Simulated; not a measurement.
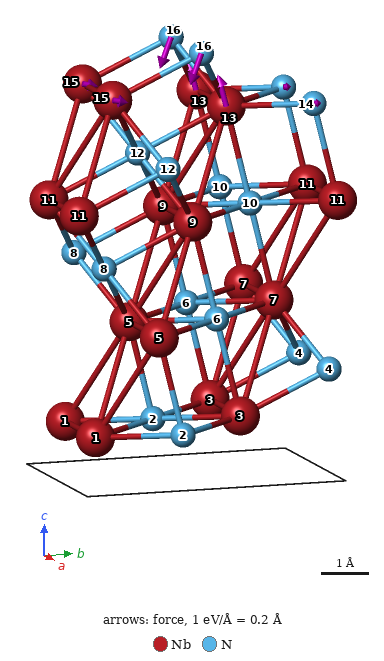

Starting geometry of a slab of composition NbN (cut from the P6_3/mmc phase) with the computed forces as purple arrows. Style: ball-and-stick. Shown: the 2 × 1 repeat of the cell, outlined in the plane, without the vacuum (origin shifted), slightly off an axis.

Case: clean slab, lower half held. The slab is the (1 0 1) face of NbN. 8 atoms are held fixed.

All numbers below come from DFT PBEsol, scalar-relativistic, plane waves, PAW. Set-up: plane-wave cutoff 420 eV; k-point mesh 10 × 5 × 1; occupations gaussian; smearing width 0.1 eV; no spin polarisation; dipole correction; atoms relaxed in a fixed cell; force threshold 0.03 eV/Å; at most 70 steps.

### Is this structure relaxed? If not, where do the atoms go?

It isn't relaxed: the largest force vector, on N atoms, is 3.66 eV/Å. The final displacements follow the starting forces only in part (cosine between the two patterns 0.82). After 4 accepted moves (5 points after the start) the energy has fallen by 0.765 eV per cell of the calculation. Largest force component left free by the constraints: 3.5 eV/Å at the start, 0.0072 eV/Å at the end. The line search rejected the trial step at point 3 of the run, counted from 0. The atom that moves furthest is N16 (0.26 Å at 22° to the normal (−c side)). By element the largest moves are N 0.26 Å, Nb 0.11 Å. The lattice vectors keep their values. Near-neighbour distances that change, for instance: Nb15–N16 2.194 → 2.011 Å, Nb13–N16 2.194 → 2.051 Å, Nb9–Nb15 3.241 → 3.131 Å, N10–Nb13 2.194 → 2.265 Å. Bond angles that change, for instance: Nb13–N16–Nb15 95.2° → 103.4°, Nb13–N16–Nb13 84.8° → 92.3°, Nb11–N12–Nb13 180.0° → 175.3°.

Run time: a run of the PBEsol relaxation behind this (16 atoms in its input) took 4.6 min of wall time on 4 threads of Arm Neoverse V2, with a peak memory of 1.6 GiB. Command: `dft run input.yaml --threads 4 --pin off --max-ram 10240MiB --backend cpu --events-out ev --progress --plain --runs-dir out`. The host was shared with other jobs. The program was a development build.
